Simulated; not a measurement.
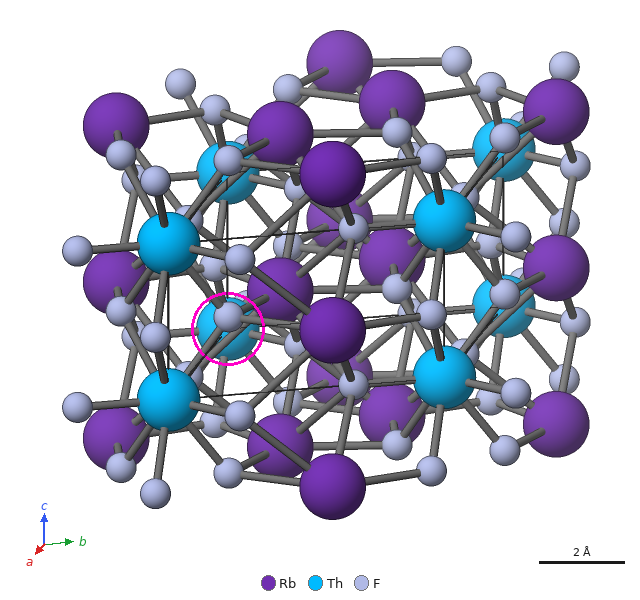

Drawn in the ball-and-stick manner and seen slightly off an axis. Lines trace the edges of the conventional unit cell. Bonded neighbours in the next cells are drawn too.

Sticks mark F–Rb up to 3.60 Å, F–Th up to 2.97 Å (cut-off distances).

The composition is Rb2ThF6.

Which atoms are bonded to Rb?

Answer. Nine F at about 2.8 to 3.0 Å.

In how many dimensions do the bonds extend?

Answer. With all bonds counted the structure is a three-dimensional framework. Leaving out the bonds to Rb, what remains is ThF6 chains along [001].

Provenance: a structure as deposited in the Crystallography Open Database. It was relaxed with DFT PBEsol, scalar-relativistic, plane waves, PAW under a constraint or pressure on the cell, so some stress remains.

The PBEsol fixed-volume relaxation behind this (9 atoms in its input) took 8.7 s (wall time) on 8 threads of Arm Neoverse V1. The host was shared, and the program was a development build.
